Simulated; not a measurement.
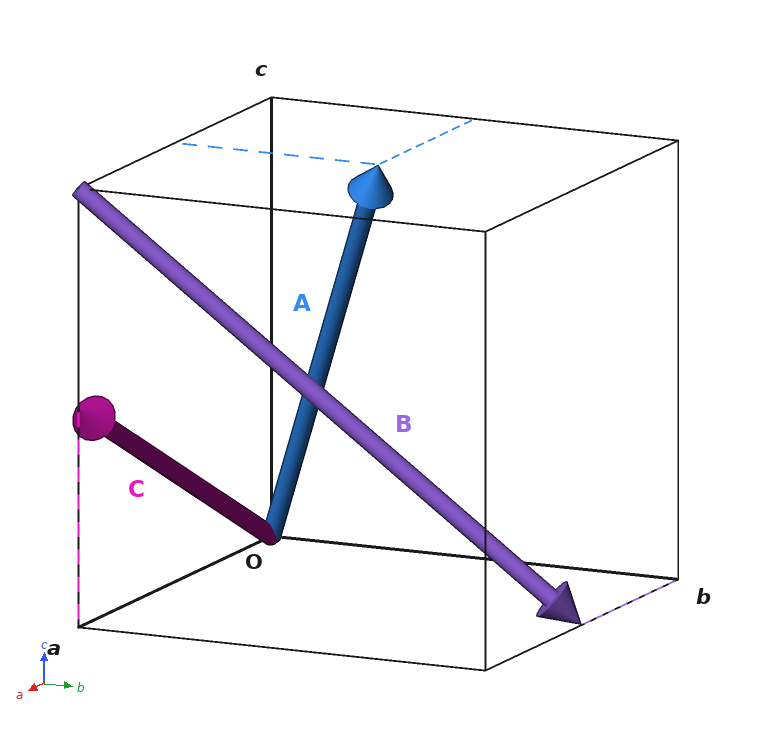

For Cu2O, a calculation's input that goes back to an entry of the Crystallography Open Database (an earlier step may have relaxed or displaced it): each arrow starts at a corner of the unit cell and ends on its surface; where a tip isn't a corner, dashed lines run from it parallel to the axes. All values are computed from the atomic coordinates in the standard setting (tolerance 0.002 Å).

a = 4.246 Å, b = 4.246 Å, c = 4.246 Å, α = 90.00°, β = 90.00°, γ = 90.00°.

### Index the directions.

Arrow A runs from (0, 0, 0) to (1/2, 1/2, 1), so [1 1 2]; Arrow B runs from (1, 0, 1) to (1/2, 1, 0), so [−1 2 −2]; Arrow C runs from (0, 0, 0) to (1, 0, 1/2), so [2 0 1].

### How long is the vector ua + vb + wc in each case, and what angles do the directions make?

A 10.401 Å; B 12.738 Å; C 9.495 Å. A–B: 114.1°. A–C: 43.1°. B–C: 126.6°.

The PBE single point behind this (6 atoms in its input) took 1.9 s of wall time on 4 threads of Arm Neoverse V1, with a peak memory of 0.41 GiB. The host was shared with other jobs. The program was a development build.
